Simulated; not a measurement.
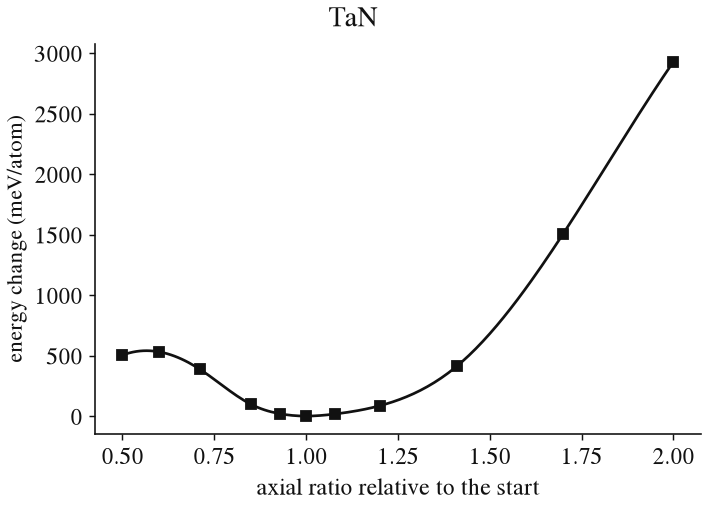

Computed with an electronic-structure code: deformation of a crystal at fixed volume, lengths along the axis scaled against those across it, fractional coordinates fixed, by plane-wave density functional theory with PAW datasets, free energies less that of the undisturbed cell; scalar-relativistic. Level: PBEsol, no spin polarisation.

```
       setting                                             value
   wave cutoff                                            420 eV
        k mesh                                          20×20×20
   occupations                                          Gaussian
smearing width                                           0.15 eV
       k shift                            (0, 0, 0) (mesh steps)
         start                                          as given
          path                                          trigonal
axis direction  (0.5774, 0.5774, 0.5774) (Cartesian unit vector)
```

The given structure:
```yaml
crystal:
  lattice:
    - [0.00000, 2.17900, 2.17900]
    - [2.17900, 0.00000, 2.17900]
    - [2.17900, 2.17900, 0.00000]
  atoms:
    - { symbol: Ta, position: [0.50000, 0.50000, 0.50000] }
    - { symbol: N, position: [0.00000, 0.00000, 0.00000] }
```

Caption: Energy change against relative axial ratio for TaN, space group Fm-3m (No. 225).

The energy change is 504 meV/atom at relative axial ratio 0.50 and 2927 meV/atom at 2.00; the lowest computed point is at relative axial ratio 1.00 (0 meV/atom); the curve passes over a maximum at 0.60 (531 meV/atom) and turns down again towards the edge of the range.

Keep in mind: reference crystal is not relaxed.

Cost: 11 of the runs behind this (PBEsol single point; inputs of 2 atoms) took 5.6 to 15 s of wall time each (median 10 s), on one thread of Intel Xeon at 2.7 GHz. Launch command: `dft run input.yaml --threads 1 --pin off --max-ram 2560MiB --backend cpu --events-out ev --progress --plain --runs-dir out`. The hosts were shared with other jobs. The program was a development build.
